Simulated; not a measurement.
System: SrO, space group Fm-3m (No. 225).

Input file:
```
crystal:
  lattice:
    - [0.0, 2.5781271314, 2.5781271314]
    - [2.5781271314, 0.0, 2.5781271314]
    - [2.5781271314, 2.5781271314, 0.0]
  atoms:
    - { symbol: Sr, position: [0.0, 0.0, 0.0] }
    - { symbol: O, position: [0.5, 0.5, 0.5] }
basis:
  ecutwfc: 420
kpoints:
  mp_grid: { grid: [8, 8, 8] }
hamiltonian:
  xc: pbe
scf:
  occupations: { method: fixed }
output:
  eigenvalues: true
phonons:
  method: dfpt
  dielectric: true
  rigid_motions: translations
  eigenvectors: true
```

Command:
```bash
dft run input.yaml --threads 1 --pin off --max-ram 1228MiB --backend cpu --events-out ev --progress --plain --runs-dir out
```

Computed with an electronic-structure code: optical phonons of an insulator on the approach to the zone centre along x, y and z with the field of polar modes, imaginary frequencies are negative; plane waves with PAW datasets. Level: PBE, no spin polarisation.

| setting | value |
| --- | --- |
| wave cutoff | 420 eV |
| k mesh | 8×8×8 |
| occupations | fixed |
| pressure | 2 GPa |

Predict the polar optical modes, transverse and longitudinal, approaching the zone centre along x.

The transverse (TO, twofold) lines lie at 202.6 and the longitudinal (LO) ones at 456.8 cm⁻¹, the same along x, y and z by the cubic symmetry.

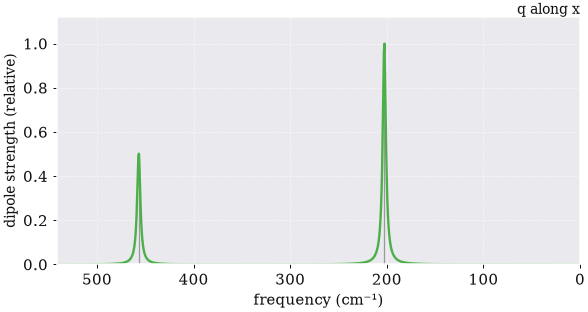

Lines are broadened by Lorentzians of 4 cm⁻¹ full width; the spectrum is scaled to its strongest line.

The PBE phonon run behind this took 48 s on one thread of Arm Neoverse N1, with a peak memory of 0.39 GiB. The host was shared, so the time is rough. The program was a development build.
